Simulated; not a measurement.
**Run report: RbAuTe, single-point calculation**

RbAuTe (Pmma, 6 atoms in the cell), computed with DFT PBE, scalar-relativistic, plane waves, PAW, no spin polarisation.

The structure derives from an entry of the Crystallography Open Database. It belongs to a series of runs on one base structure; here: a random strain and shift of atoms within the space group. Figures and captions count atoms from 1; the log counts them from 0 in places.

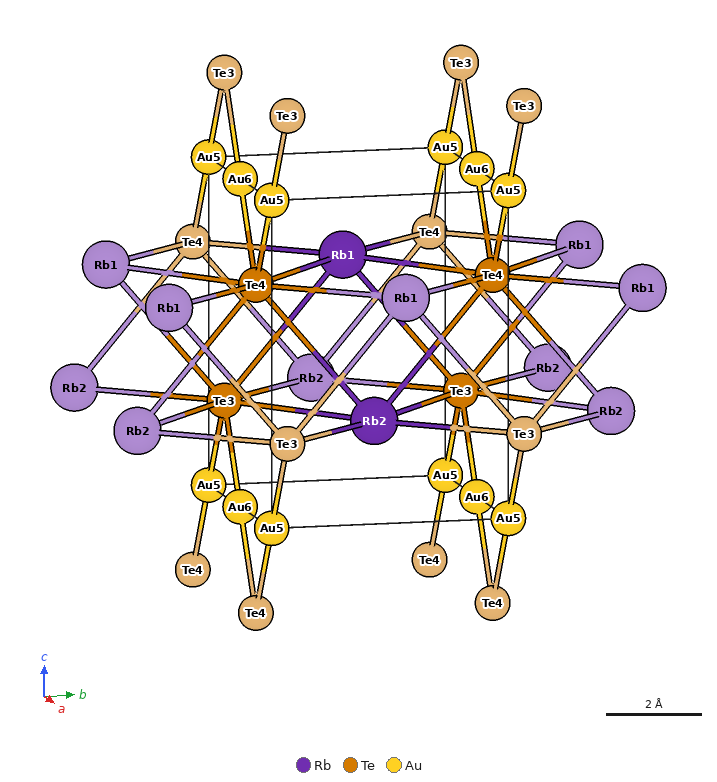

Figure 1. The input geometry (ball-and-stick view of the cell of the calculation, seen slightly off an axis; neighbours outside the cell are drawn fainter; atoms are numbered from 1 in the order of the input).

Input file
```yaml
crystal:
  lattice:
    - [5.54701392, 0.0, 0.0]
    - [0.0, 5.14827952, 0.0]
    - [0.0, 0.0, 7.0255955]
  atoms:
    - { symbol: Rb, position: [0.25, 0.5, 0.7205434982] }
    - { symbol: Rb, position: [0.75, 0.5, 0.2794565018] }
    - { symbol: Te, position: [0.25, 0.0, 0.2907856287] }
    - { symbol: Te, position: [0.75, 0.0, 0.7092143713] }
    - { symbol: Au, position: [0.0, 0.0, 0.0] }
    - { symbol: Au, position: [0.5, 0.0, 0.0] }
basis:
  ecutwfc: 420
kpoints:
  mp_grid: { grid: [6, 6, 4] }
hamiltonian:
  xc: pbe
scf:
  occupations: { method: gaussian, width: 0.02 }
output:
  forces: true
  stress: true
  eigenvalues: true
```

Machine: 1 thread of an x86-64 CPU, shared host.

Launch command:
```bash
dft run input.yaml --threads 1 --pin off --max-ram 1331MiB --backend cpu --events-out ev --progress --plain --runs-dir out
```

Log
```
Engine: dft, x86_64-unknown-linux-gnu
Pseudopotentials: kind: paw
Pseudopotential: Rb, paw, valence charge 9, recommended cutoff 420 eV (normal), Rb.paw
Pseudopotential: Te, paw, valence charge 16, recommended cutoff 420 eV (normal), Te.paw
Pseudopotential: Au, paw, valence charge 19, recommended cutoff 420 eV (normal), Au.paw
Functional definition: PBE
  parameter kappa = 0.804
  parameter beta = 0.06672455060314922
  exchange = pbe_x(kappa = kappa, mu = beta*pi^2/3)
  correlation = pbe_c(beta = beta)
Crystal: 6 atoms, lattice volume = 200.634 Å³
Basis set: ecut = 420 eV, 3949 PW (Γ), exchange–correlation on 80×72×96 points (8 copies of the dense FFT grid, shifted against one another)
Bands: 53, of which v1, the nominal top of the filled ones, is band 44 counted from 1 (43 counted from 0)
Symmetry: 8 space group operations
Space group: Pmma (ITA 51), of the structure as read, at distance tolerance 5.9e-5 Å
k-points: 48 of 144
Non-local potential: Rb, projectors of the file, l = 0: 3, l = 1: 2, l = 2: 2
Non-local potential: Te, projectors of the file, l = 0: 2, l = 1: 2, l = 2: 2, l = 3: 2
Non-local potential: Au, projectors of the file, l = 0: 3, l = 1: 2, l = 2: 2, l = 3: 1
PAW form: soft (Blöchl's): semilocal exchange-correlation on the pseudo side does not see the compensation charge
PAW one-centre angular grid: Rb, 110 points (default); XC on 64 Gauss nodes
PAW one-centre angular grid: Te, 590 points (default); XC on 64 Gauss nodes
PAW one-centre angular grid: Au, 590 points (default); XC on 64 Gauss nodes
Initial density: superposition of atomic densities (neutral atoms: chi_scale 0, normalization atom), corrected by the library's trained network
Initial wavefunctions: pseudopotential atomic-orbital guess
Functional: x = pbe(κ = 0.804, μ = 0.2195149727645171), c = pbe(β = 0.06672455060314922)
SCF iter   1: F=—  HF=-46796.442265 eV  |F-HF|=—  |Δ(HF+E_count)|=         —  Δρ=1.63e-3  dr2=1.00e-2  ethr=1.77e-3  ⟨swp⟩=8.1  Hψ=10552  notcnv=0  defer=3
preconditioner: auto → Resta (q_TF=auto, 2.378 Å⁻¹)  ε∞=4.2  [insulator: Δε(μ)=0.469 eV  Ē_g=10.190 eV  σ=0.020 eV  W_gap=1.00  n_scr=38 (ndim 8)  ℏωp=18.2 eV  f_vac=0.109  D(μ)=0.00/eV (n_scr^D=0)  ε∞_Penn≈4.2]
SCF iter   2: F=—  HF=-46796.444123 eV  |F-HF|=—  |Δ(HF+E_count)|=   1.86e-3  Δρ=9.33e-4  dr2=3.37e-3  ethr=1.14e-5  ⟨swp⟩=2.8  Hψ=4466  notcnv=0  defer=159
SCF iter   3: F=—  HF=-46796.444159 eV  |F-HF|=—  |Δ(HF+E_count)|=   3.62e-5  Δρ=4.05e-4  dr2=4.26e-4  ethr=3.83e-6  ⟨swp⟩=2.1  Hψ=3523  notcnv=0  defer=111
automatic band count: iteration 3 solves 52 bands in place of 53: the levels show a gap, and the empty bands left out lie too high to hold charge; the band table lists the bands solved (type scf.n_extra_bands for more)
SCF iter   4: F=—  HF=-46796.444135 eV  |F-HF|=—  |Δ(HF+E_count)|=   2.35e-5  Δρ=1.40e-4  dr2=8.61e-5  ethr=4.84e-7  ⟨swp⟩=2.4  Hψ=3766  notcnv=0  defer=111
SCF iter   5: F=—  HF=-46796.444166 eV  |F-HF|=—  |Δ(HF+E_count)|=   3.04e-5  Δρ=6.88e-5  dr2=1.78e-5  ethr=9.79e-8  ⟨swp⟩=2.1  Hψ=3432  notcnv=0  defer=111
SCF iter   6: F=—  HF=-46796.444168 eV  |F-HF|=—  |Δ(HF+E_count)|=   2.51e-6  Δρ=2.27e-5  dr2=1.35e-6  ethr=2.03e-8  ⟨swp⟩=2.9  Hψ=4413  notcnv=0  defer=111
SCF iter   7: F=—  HF=-46796.444169 eV  |F-HF|=—  |Δ(HF+E_count)|=   9.57e-7  Δρ=9.39e-6  dr2=3.08e-7  ethr=1.53e-9  ⟨swp⟩=2.0  Hψ=3530  notcnv=0  defer=111
SCF iter   8: F=-46796.444169 eV  HF=-46796.444169 eV  |F-HF|=1.33e-8  |Δ(HF+E_count)|=   1.18e-7  Δρ=1.96e-6  dr2=1.09e-8  ethr=1.14e-10  ⟨swp⟩=11.0  Hψ=11460  notcnv=0
SCF 1 converged in 8 iterations: F = -46796.444169 eV  dr2 = 1.09e-8
  greatest PAW one-centre occupation: 1.000 electrons in one spin orbital (limit 2), on the Au atom at site 5 (counted from 0), in its partial waves of l = 0
```

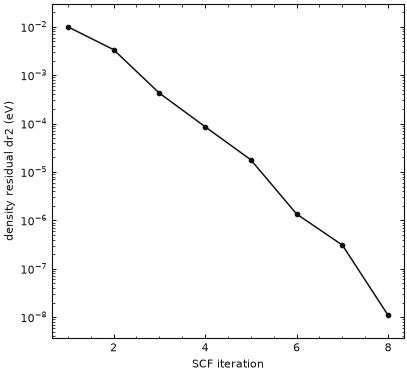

Figure 2. Convergence of the self-consistent field: density residual dr2 against the SCF iteration. The residual falls at every step.

```
SCF converged after 8 iterations
Free energy (F): -46796.444169 eV
Harris-Foulkes:  -46796.444169 eV  (|F-HF|=1.33e-8)
Internal energy: -46796.444169 eV  (E = F + TS)
E sigma→0 (E₀):  -46796.444169 eV
Fermi energy:    8.576846 eV
--- Per-component energies (eV) ---
  E_band       = -1522.440703
  E_kinetic    = 1969.423085
  E_local      = -11906.271265  (includes V_loc(G=0)·N_el)
  E_nonlocal   = -126.987752
  E_hartree    = 5570.895168
  E_xc         = -971.510729
  E_vxc        = -1040.111704  (∫ρ·V_xc dr)
  E_paw        = -33975.856184  (= ΣΔE_a)
  E_vpaw       = -1560.284325  (= ΣTr[D̂ρ^β])
  E_aug_tail   = 0.002478  (compensation charges beyond the density's cutoff)
  E_ewald      = -7356.138970
  E_smearing   = -0.000000  (= −TS)
  E_closure    = -0.000000  (closes the sum)
  Σ components = -46796.444169   (vs F -46796.444169, Δ=0.00e0)
--- Forces (eV/Å), atoms counted from 1 ---
  atom   1  Rb     0.00000000    -0.00000000    -0.21408624
  atom   2  Rb     0.00000000     0.00000000     0.21408624
  atom   3  Te     0.00000000     0.00000000     3.48988226
  atom   4  Te     0.00000000    -0.00000000    -3.48988226
  atom   5  Au    -0.00000000    -0.00000000     0.00000000
  atom   6  Au     0.00000000    -0.00000000    -0.00000000
  max |Σ_I F_I| component: 7.89e-30 eV/Å
--- Stress (GPa, compression-positive) ---
       10.274447       0.000000       0.000000
        0.000000       2.032502       0.000000
        0.000000       0.000000      13.372781
  P = ⅓ Tr σ = 8.5599 GPa (85.599 kbar)
--- Band table (eV; the first three rows and the last of 48) ---
  k-point 0: bands = ["-97.4055", "-97.3979", "-49.1791", "-49.0899", "-48.8248", "-48.7376", "-48.7212", "-48.7081", "-28.2693", "-28.2532", "-28.2507", "-28.2458", "-28.1632", "-28.1627", "-28.1222", "-28.1221", "-28.1163", "-28.1121", "-18.9869", "-18.9663", "-4.0161", "-3.3025", "-3.2043", "-3.1139", "-3.0781", "-3.0745", "-3.0462", "-2.4976", "1.3454", "2.2951", "2.4691", "2.6958", "3.7655", "3.8341", "4.0581", "4.4058", "4.6644", "4.7758", "5.1912", "6.3297", "6.3333", "6.5757", "7.7772", "8.1401", "8.8182", "10.4336", "10.5774", "10.6134", "10.8743", "11.5040", "11.9691", "14.2817"]
  k-point 1: bands = ["-97.4055", "-97.3979", "-49.1791", "-49.0899", "-48.8248", "-48.7376", "-48.7212", "-48.7081", "-28.2682", "-28.2543", "-28.2510", "-28.2455", "-28.1634", "-28.1625", "-28.1224", "-28.1219", "-28.1160", "-28.1124", "-18.9855", "-18.9677", "-3.9647", "-3.3034", "-3.1884", "-3.1179", "-3.0711", "-3.0702", "-3.0627", "-2.6233", "1.4575", "2.3405", "2.6136", "2.6891", "3.7716", "3.8527", "4.0573", "4.4032", "4.6693", "4.7762", "5.1911", "5.7512", "6.1317", "6.4093", "7.8691", "8.1334", "9.1138", "10.7181", "11.1079", "11.1185", "11.5332", "11.7478", "12.1525", "13.1639"]
  k-point 2: bands = ["-97.4055", "-97.3979", "-49.1791", "-49.0899", "-48.8248", "-48.7376", "-48.7212", "-48.7081", "-28.2669", "-28.2556", "-28.2512", "-28.2452", "-28.1636", "-28.1624", "-28.1225", "-28.1218", "-28.1156", "-28.1128", "-18.9837", "-18.9695", "-3.9070", "-3.2893", "-3.1665", "-3.1213", "-3.0852", "-3.0804", "-3.0666", "-2.7495", "1.5486", "2.3889", "2.6825", "2.8112", "3.7778", "3.8951", "4.0564", "4.4894", "4.6754", "4.7769", "5.0860", "5.1910", "5.8163", "6.5089", "7.6192", "8.3355", "9.5462", "10.9223", "11.6725", "11.7171", "12.3344", "12.3514", "12.4675", "12.7586"]
  k-point 47: bands = ["-97.4017", "-97.4017", "-49.1298", "-49.1298", "-48.7717", "-48.7717", "-48.7294", "-48.7294", "-28.2625", "-28.2625", "-28.2471", "-28.2471", "-28.1630", "-28.1630", "-28.1222", "-28.1222", "-28.1140", "-28.1140", "-18.9747", "-18.9747", "-3.2854", "-3.2854", "-3.2681", "-3.2681", "-3.1630", "-3.1630", "-3.0414", "-3.0414", "2.5727", "2.5727", "3.1590", "3.1590", "3.3165", "3.3165", "4.1135", "4.1135", "4.1864", "4.1864", "4.6972", "4.6972", "6.8193", "6.8193", "7.3761", "7.3761", "9.7981", "9.7981", "10.1694", "10.1694", "13.6004", "13.6004", "13.8289", "13.8289"]
```

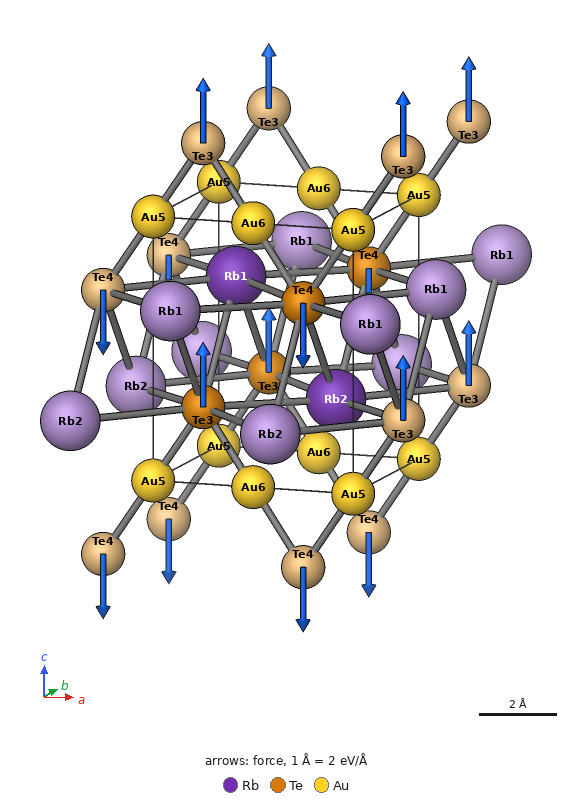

Figure 3. Forces on the atoms as blue arrows (ball-and-stick view of the cell of the calculation, seen slightly off an axis; neighbours outside the cell are drawn fainter; atoms are numbered from 1 in the order of the input); the smallest are left out. The largest act on Te3, Te4 (3.49 eV/Å). The geometry is not a stationary point of this energy.

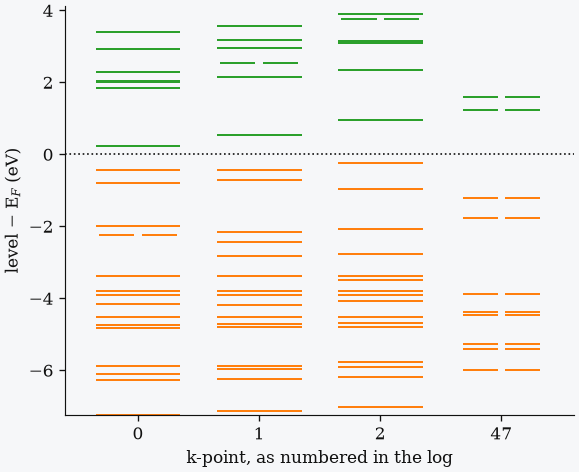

Figure 4. Kohn–Sham levels near the Fermi level (dotted) at the few k-points that the log prints; levels within 0.02 eV of each other stand side by side. Among these points the highest filled and lowest empty levels are 0.48 eV apart, which is the gap on the mesh.

Results in brief

```tsv
quantity	value
outcome	converged
space group (tolerance 0.01 Å)	Pmma (51)
electrons treated	88
free energy	−46796.4442 eV
Fermi energy	8.577 eV
gap on the k-point mesh	0.48 eV
pressure	8.56 GPa
largest force (length of the vector)	3.490 eV/Å
wall time	20 s
peak memory	0.72 GiB
```

Spin–orbit coupling is left out, which matters for Au.
